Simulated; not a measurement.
A series of calculations on Ta4N5 and related structures

## 1. Relaxation

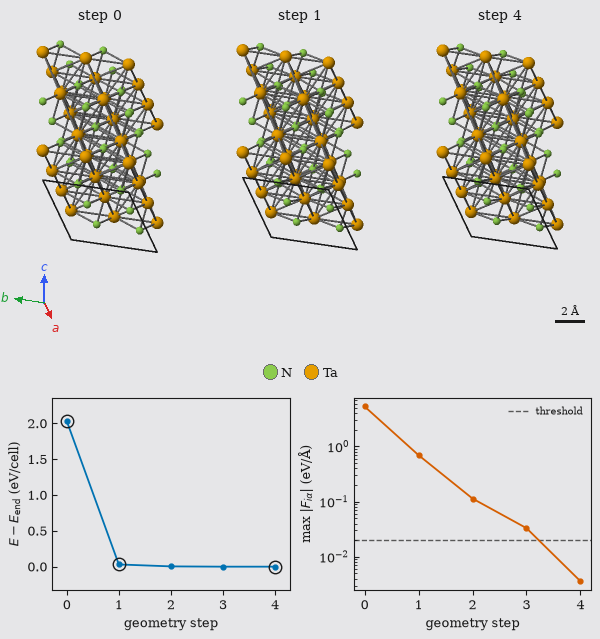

Frames of a relaxation of a slab of composition Ta4N5 (cut from the Fm-3m phase), marked on the history of the run. Style: ball-and-stick. Shown: the 3 × 2 repeat of the cell, outlined in the plane, without the vacuum, from a free direction.

Case: (1 1 1) slab, atoms relaxed. The slab is the (1 1 1) face of TaN.

All numbers below come from DFT PBE, scalar-relativistic, plane waves, PAW.

Input
```yaml
crystal:
  lattice:
    - [3.1234812532, 0.0, 0.0]
    - [-1.5617406266, 2.7050141135, 0.0]
    - [0.0, 0.0, 25.2012470552]
  atoms:
    - { symbol: "N", position: [0.6666666667, 0.3333333333, 0.2976043203] }
    - { symbol: Ta, position: [0.0, 0.0, 0.3482032402] }
    - { symbol: "N", position: [0.3333333333, 0.6666666667, 0.3988021601] }
    - { symbol: Ta, position: [0.6666666667, 0.3333333333, 0.4494010801] }
    - { symbol: "N", position: [0.0, 0.0, 0.5] }
    - { symbol: Ta, position: [0.3333333333, 0.6666666667, 0.5505989199] }
    - { symbol: "N", position: [0.6666666667, 0.3333333333, 0.6011978399] }
    - { symbol: Ta, position: [0.0, 0.0, 0.6517967598] }
    - { symbol: "N", position: [0.3333333333, 0.6666666667, 0.7023956797] }
basis:
  ecutwfc: 420
kpoints:
  mp_grid: { grid: [12, 12, 1] }
hamiltonian:
  xc: pbe
scf:
  occupations: { method: gaussian, width: 0.1 }
output:
  forces: true
  eigenvalues: true
  write_density: true
  write_potential: true
  elf: true
  volumetric_format: npy
relax:
  adjacent_minimum: "off"
  f_tol: 0.02
  max_steps: 60
efield:
  axis: 3
  dipole_correction: true
  ramp_width: 0.04
```

Command:
```bash
dft run input.yaml --threads 1 --pin off --max-ram 2560MiB --backend cpu --events-out ev --progress --plain --runs-dir out
```

**Describe the path.**

The largest moves, 0.25 Å, are those of N1 and N9. N1 goes along the normal (+c). By element the largest moves are N 0.25 Å, Ta 0.12 Å. The lattice vectors keep their values. Among the contacts that change: N1–Ta2 2.209 → 2.019 Å, Ta2–Ta4 3.123 → 3.199 Å, N7–Ta8 2.209 → 2.254 Å, Ta4–Ta6 3.123 → 3.161 Å. Among the angles between lasting bonds that change: Ta8–N9–Ta8 90.0° → 101.4°, Ta2–N3–Ta2 90.0° → 87.7°. Over 4 geometry steps the energy falls by 2.033 eV per cell of the calculation. The largest force component goes from 5.3 to 0.0036 eV/Å. From step 0 to 1: N atoms move most (0.19 Å), energy −2.002 eV per cell of the calculation. From step 1 to 4: N atoms move most (0.06 Å), energy −31.0 meV per cell of the calculation.

Limits of the set-up: the cell has an odd number of electrons but was run without spin polarisation.

## 2. Relaxation

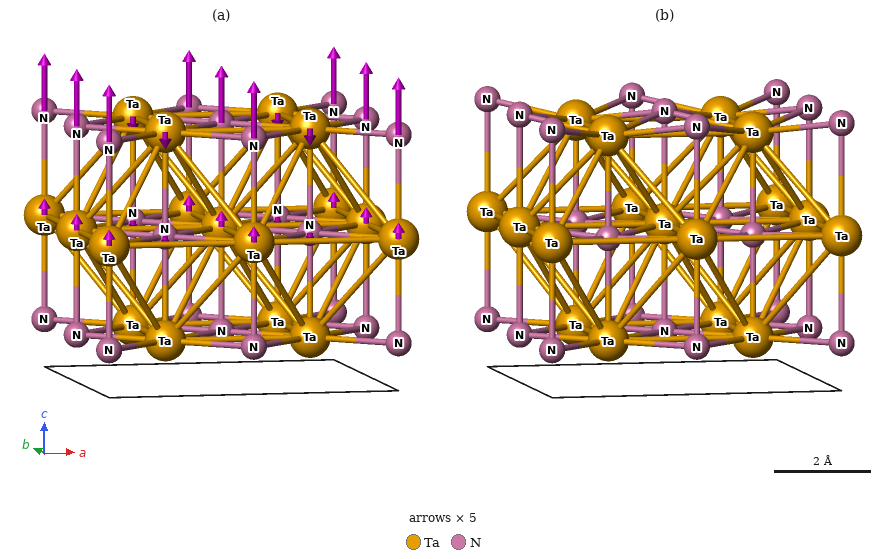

The structure of a slab of composition TaN (cut from the Fm-3m phase) before (left) and after (right) a constrained relaxation, at one scale. The purple arrows give the displacements, 5 times their true length.

Style: ball-and-stick. Shown: the cell of the calculation, outlined in the plane, without the vacuum (origin shifted), slightly off an axis.

Case: clean slab, lower planes held. The slab is the (1 0 0) face of TaN. 8 atoms are held fixed.

Level of theory: DFT PBE+D3(BJ), scalar-relativistic, plane waves, PAW. Settings: plane-wave cutoff 420 eV; k-point mesh 3 × 3 × 1; occupations gaussian; smearing width 0.1 eV; no spin polarisation; dipole correction; atoms relaxed in a fixed cell; force threshold 0.03 eV/Å; at most 70 steps.

### Describe what moved and what it gained.

The largest moves, 0.24 Å, are those of N atoms. By element the largest moves are N 0.24 Å, Ta 0.07 Å. The lattice vectors keep their values. Among the contacts that change: N–Ta 2.193 → 2.364 Å, Ta–Ta 3.101 → 3.002 Å, N–Ta 2.193 → 2.262 Å, Ta–Ta 3.101 → 3.150 Å. Bond angles that change, for instance: Ta–N–Ta 180.0° → 163.7°, Ta–N–Ta 90.0° → 81.8°, Ta–N–Ta 180.0° → 174.4°. Over 3 accepted moves (4 points after the start) the energy falls by 1.125 eV per cell of the calculation. Largest force component left free by the constraints: 1.8 eV/Å at the start, 0.025 eV/Å at the end. 1 step only repeated the SCF at the same geometry. The run took 62 s on 4 threads of Arm Neoverse V1, with other jobs on the host, peak memory 1.6 GiB.

## 3. A change

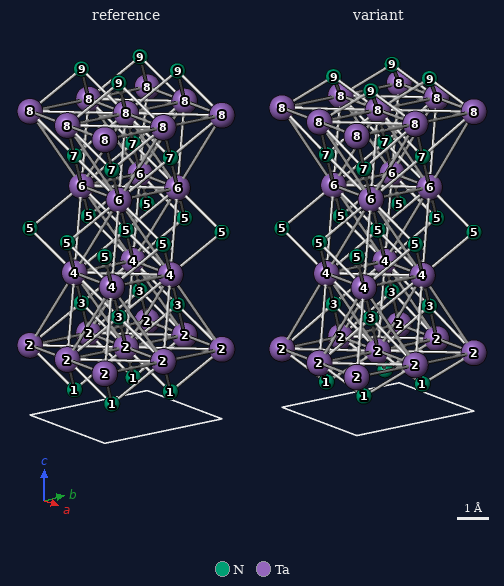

Left: a (1 1 1) slab of TaN as cut from the relaxed bulk. Right: the same structure after one change, at the same scale. A ball-and-stick model of the 2 × 2 repeat of the cell, outlined in the plane, without the vacuum, seen slightly off an axis.

All numbers below come from DFT PBE, scalar-relativistic, plane waves, PAW. (plane-wave cutoff 420 eV; occupations gaussian; smearing width 0.1 eV; no spin polarisation) The k-mesh is chosen for each cell (12×12×13, 12×12×1).

The atoms of the slab are relaxed at the bulk's in-plane cell.

Q: What does the change do?

A: The slab isn't stoichiometric; relaxing it gains 1.928 J/m². The top spacing, between the N and Ta planes, goes from 1.28 to 0.91 Å (−28.9 %), the bottom one (N to Ta) from 1.28 to 0.91 Å (−28.9 %). The cell doesn't change. The largest moves relative to the layer's centre, 0.25 Å, are those of N1 and N9. N9 goes along the normal (−c). Largest moves by element: N 0.25 Å, Ta 0.12 Å. Among the bonded contacts that change: N–Ta 2.209 → 2.019 to 2.254 Å, Ta–Ta 3.123 → 3.123 to 3.199 Å.
